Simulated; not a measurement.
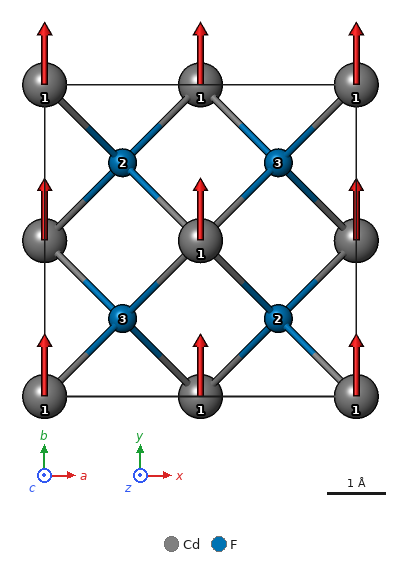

A crystal of CdF2 (Fm-3m): the whole Cd sublattice is shifted rigidly, along Cartesian [0 1 0], all else fixed. The picture shows the reference cell. The red arrows give the direction of positive displacement. A ball-and-stick model of the conventional cell (4 times the calculation's cell), seen along the c axis. Lengths and directions refer to the drawn axes.

The calculation used DFT PBEsol, scalar-relativistic, plane waves, PAW. Set-up: plane-wave cutoff 420 eV; k-point mesh 8 × 8 × 8; occupations gaussian; smearing width 0.05 eV; no spin polarisation. Energies (free energies at the smearing named) are counted from the cell as listed in its source, which wasn't relaxed.

Input file:
```yaml
crystal:
  lattice:
    - [0.0, 2.694, 2.694]
    - [2.694, 0.0, 2.694]
    - [2.694, 2.694, 0.0]
  atoms:
    - { symbol: Cd, position: [0.0, 0.0, 0.0] }
    - { symbol: F, position: [0.25, 0.25, 0.25] }
    - { symbol: F, position: [0.75, 0.75, 0.75] }
basis:
  ecutwfc: 420
kpoints:
  mp_grid: { grid: [8, 8, 8] }
hamiltonian:
  xc: pbesol
scf:
  occupations: { method: gaussian, width: 0.05 }
output:
  forces: true
  stress: true
  eigenvalues: true
```

Give the energy at each point (the displacement: −0.1000, −0.0750, −0.0500, −0.0250, 0.0000, 0.0125, 0.0250, 0.0375, 0.0500, 0.0625, 0.0750, 0.0875, 0.1000 Å).

Answer.
```
displacement (Å)  ΔE (meV/cell)
         −0.1000           23.8
         −0.0750           13.4
         −0.0500            5.9
         −0.0250            1.5
          0.0000            0.0
          0.0125            0.4
          0.0250            1.5
          0.0375            3.3
          0.0500            5.9
          0.0625            9.3
          0.0750           13.4
          0.0875           18.2
          0.1000           23.8
```

Points that are alike by symmetry were computed once.

Of the computed points the lowest is at the displacement 0.00 Å, 0.0 meV/cell. The curvature at zero is about 4.8 eV/Å² per cell. The well is symmetric. At the highest point the shortest interatomic distance is 2.28 Å, against 2.33 Å in the reference. The distortion takes the space group from Fm-3m to I4mm.

The computed profile (hollow markers are points alike by symmetry):

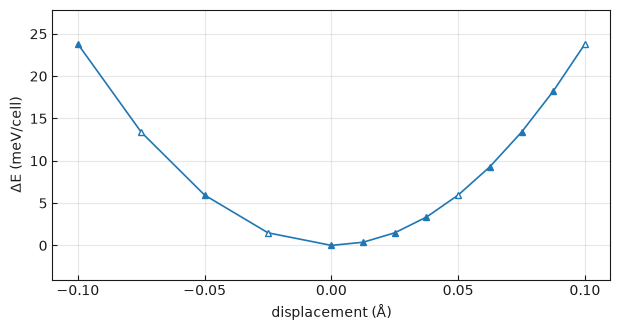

Run times: 9 of the runs behind this (PBEsol single point; inputs of 3 atoms) needed 1.4 to 3.4 s of wall time each (median 3.3 s), on one thread (processor not recorded). The program was a development build.
